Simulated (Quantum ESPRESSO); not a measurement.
System: TaRu (space group Pm-3m).

How it was computed, with Quantum ESPRESSO 7.5: plane-wave DFT, no spin polarisation; energies at scaled volumes of the given cell, shape and fractions fixed, counted from the fit's minimum, third-order Birch-Murnaghan fit. All runs: no spin polarisation.

- occupations: Fermi–Dirac
- smearing width: 0.05 eV

Settings that differ: r2SCAN: density cutoff 4080 eV, wave cutoff 1020 eV, k mesh 5×5×5, potentials SG15-PBE-1.2; PBEsol: density cutoff 6100 eV, wave cutoff 762 eV, k mesh 8×8×8, potentials GBRV-1.5-PBEsol.

What does the calculation give for the pressure against volume, with one curve for each functional? The cases: r2SCAN; PBEsol.

The fitted equilibrium volumes, smallest first, are r2SCAN 15.258, PBEsol 15.486 Å³/atom. The fitted bulk moduli, smallest first, are PBEsol 272.9, r2SCAN 280.1 GPa. For r2SCAN, the pressure falls from 0.79 GPa at volume 15.21 Å³/atom to −25.61 GPa at 17.16 Å³/atom, and changes sign near 15.26 Å³/atom. For PBEsol, the pressure falls from 4.97 GPa at volume 15.21 Å³/atom to −22.40 GPa at 17.16 Å³/atom, and changes sign near 15.49 Å³/atom.

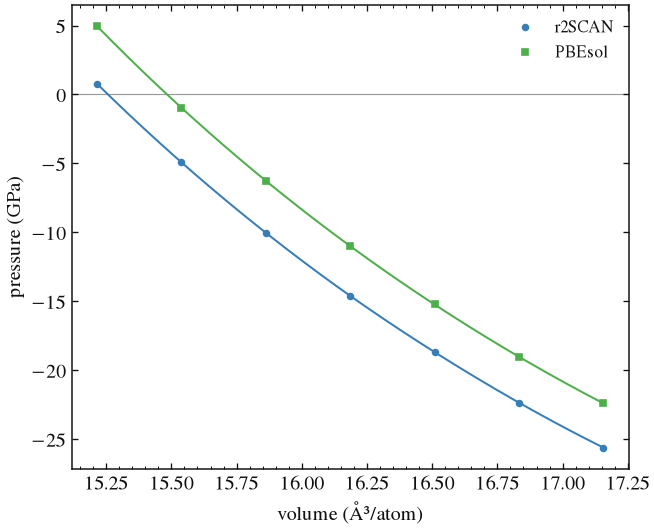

Limits of the calculation: coarse k mesh (r2SCAN); the fit and the printed pressures may not fully agree, or the minimum may lie near the end of the range (r2SCAN); potentials made for another functional (r2SCAN).

Wall times with 2 atoms in the input: PBEsol single point (7 runs), 13 to 15 s each; PBEsol equation of state, 98 s; r2SCAN single point (7 runs), 2 to 2.6 min each; r2SCAN equation of state, 16 min. They ran on 2 MPI ranks of Arm Neoverse V2. Launch command: `OMP_NUM_THREADS=1 mpirun -n 2 pw.x -nk 2 -in pw.in > pw.out`. Each time covers all that its run computed. The hosts were shared, so the times are rough.
